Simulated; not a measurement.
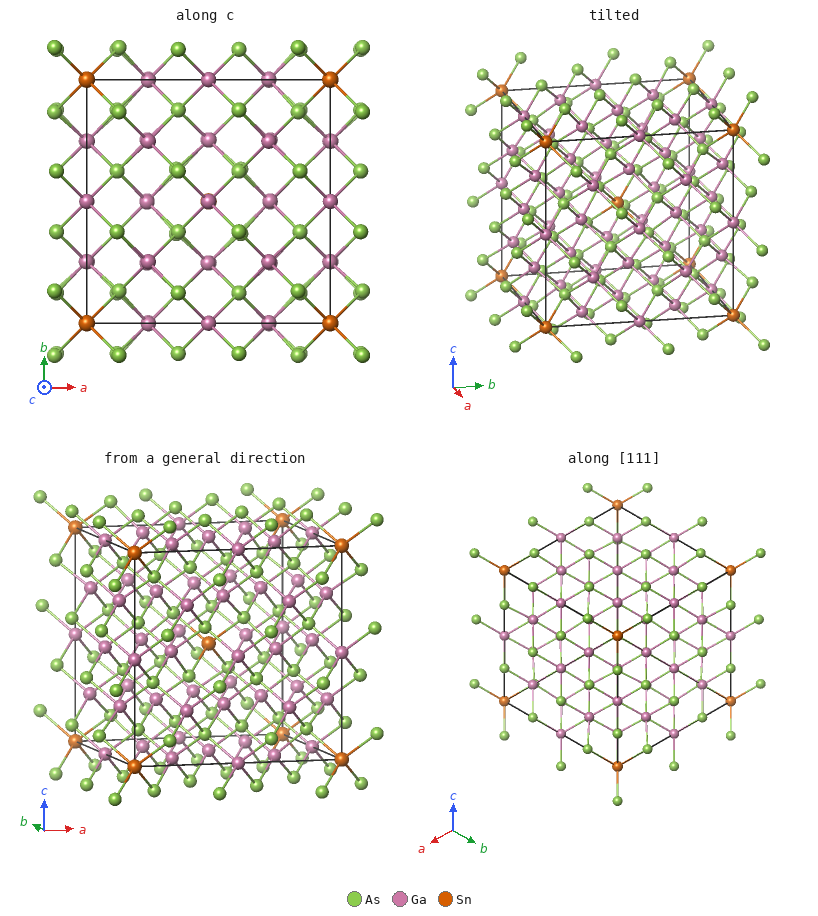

Drawn in the ball-and-stick manner and seen along the c axis, slightly off an axis, from a general direction and along [111]. The drawn cell (a repeat of the simulation cell) is outlined; an atom on or near a face, edge or corner is repeated at each equivalent position. Some neighbours outside the box are added.

Unit-cell dimensions: a = 11.32 Å, b = 11.32 Å, c = 11.32 Å, α = 90.00°, β = 90.00°, γ = 90.00°.

Sticks mark As–Ga up to 3.07 Å, As–Sn up to 3.27 Å (cut-off distances).

The composition is Ga$_{15}$SnAs$_{16}$.

Q: How many neighbours does Ga have, and of what kind?

A: Four As in a tetrahedral arrangement at about 2.4 Å.

Q: How many neighbours does Sn have, and of what kind?

A: Four As in a tetrahedral arrangement at about 2.6 Å.

Q: In how many dimensions do the bonds extend?

A: The bonds build a three-dimensional framework.

Its origin is a structure listed in the Materials Project, repeated into a supercell with a point defect put in. The atoms were relaxed in a fixed cell with DFT PBEsol, scalar-relativistic, plane waves, PAW.

Run time: the PBEsol relaxation behind this (32 atoms in its input) took 7.8 min of wall time on 4 threads of Intel Xeon at 2.7 GHz, with a peak memory of 4.8 GiB. The command was `dft run input.yaml --threads 4 --pin off --max-ram 8192MiB --backend cpu --events-out ev --progress --plain --runs-dir out`. The host was shared with other jobs. The program was a development build.
